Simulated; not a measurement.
System: Sn, space group I4/mmm (No. 139).

Starting cell:
```
Sn
1.0
    -1.59075    1.59075    2.91565
     1.59075   -1.59075    2.91565
     1.59075    1.59075   -2.91565
Sn
1
Direct
  0.00000 0.00000 0.00000
```

Computed with an electronic-structure code: volume and cell lengths of one structure relaxed by several density functionals; plane waves with PAW datasets, Γ-centred k mesh. All runs: no spin polarisation.

occupations Gaussian; smearing width 0.1 eV.

The space group named is that of the starting cell.

What does the calculation give for the volume by functional? The cases: PBEsol; PBE; PBE+D3(BJ).

PBEsol gives 26.48 Å³/atom, PBE+D3(BJ) 26.76 Å³/atom and PBE 27.98 Å³/atom.

```csv
functional,volume (Å³/atom)
PBEsol,26.48
PBE,27.98
PBE+D3(BJ),26.76
```

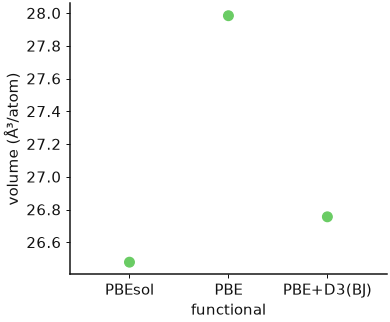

Time and hardware: 3 of the runs behind this took 27 to 95 s of wall time each, on one thread of Arm Neoverse V2. The hosts were shared, so the times are rough. The program was a development build.
